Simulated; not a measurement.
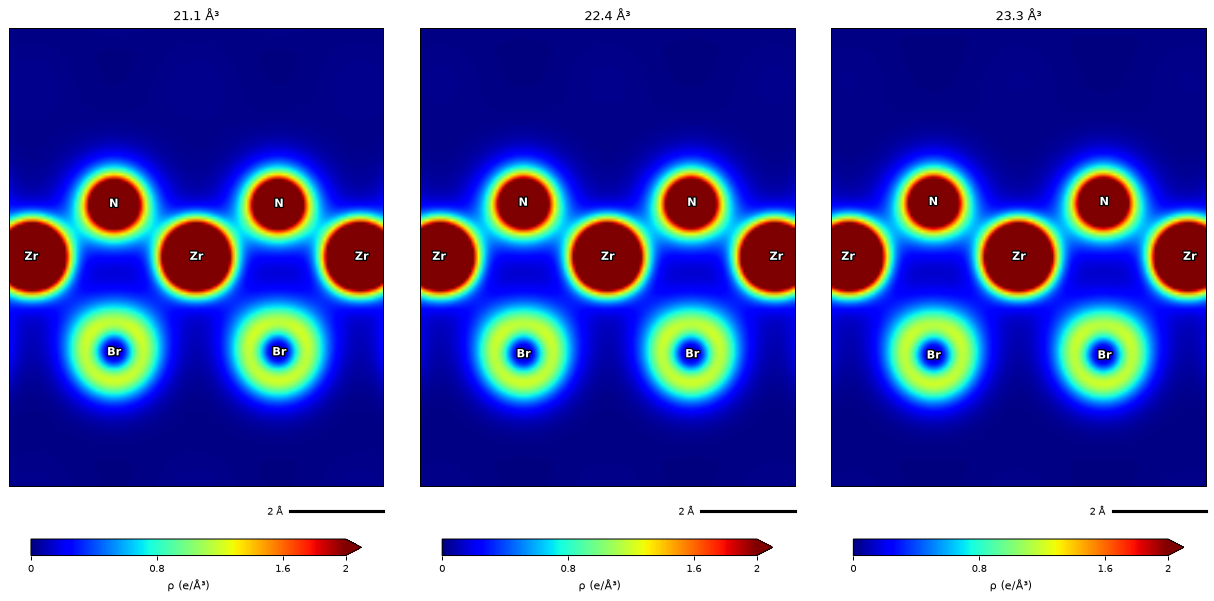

ZrBrN. The valence electron density of cells scaled evenly to different volumes (given per atom above each panel), on the (010) plane of each (indices in the axes of the cell below), at one length scale and on one colour scale.

A structure from a database of computed crystals, not necessarily the ambient phase.

Method: Kohn-Sham DFT of a periodic cell, PBE, built-in PAW.

Core electrons are frozen (PAW), and the valence fields are smoothed inside the atomic spheres.

The largest cell:

```cif
data_structure
_symmetry_space_group_name_H-M 'P 1'
_symmetry_Int_Tables_number 1
_cell_length_a 3.6674
_cell_length_b 4.1735
_cell_length_c 9.1411
_cell_angle_alpha 90.000
_cell_angle_beta 90.000
_cell_angle_gamma 90.000
_cell_volume 139.91
loop_
_atom_site_label
_atom_site_type_symbol
_atom_site_fract_x
_atom_site_fract_y
_atom_site_fract_z
_atom_site_occupancy
Zr1 Zr 0.50000 0.00000 0.90199 1
Zr2 Zr 0.00000 0.50000 0.09801 1
Br1 Br 0.50000 0.50000 0.32986 1
Br2 Br 0.00000 0.00000 0.67014 1
N1 N 0.50000 0.50000 0.96949 1
N2 N 0.00000 0.00000 0.03051 1
```

| volume (Å³/atom) | Zr–N contact in the plane (Å) | ρ at its midpoint (e/Å³) | pressure (GPa) | gap on the mesh (eV) | 
| --- | --- | --- | --- | --- |
| 21.08 | 2.106 | 0.728 | 8.2 | 1.83 | 
| 22.42 | 2.149 | 0.665 | 0.9 | 1.82 | 
| 22.87 | 2.164 | ? | ? | ? | 
| 23.32 | 2.178 | 0.627 | −2.8 | 1.80 | 

What values belong in the row with question marks?

Answer. Over the known rows ln ρ falls by 2.08 per Å of Zr–N distance (a least-squares line), which gives 0.645 e/Å³ at 2.164 Å; the calculation gives 0.645 e/Å³. For the pressure, a straight line in volume between the neighbouring rows gives −0.9 GPa; the calculation gives −1.0. For the gap on the mesh, a straight line in volume between the neighbouring rows gives 1.81 eV; the calculation gives 1.81.

Time and hardware: 4 timed runs behind this (PBE single point; inputs of 6 atoms) took 3.4 to 3.9 s of wall time each, on 2 threads of AMD EPYC 7B13 (Zen 3). Launch command: `dft run input.yaml --threads 2 --pin off --max-ram 5120MiB --backend cpu --events-out ev --progress --plain --runs-dir out`. The hosts were shared, so the times are rough. The program was a development build.
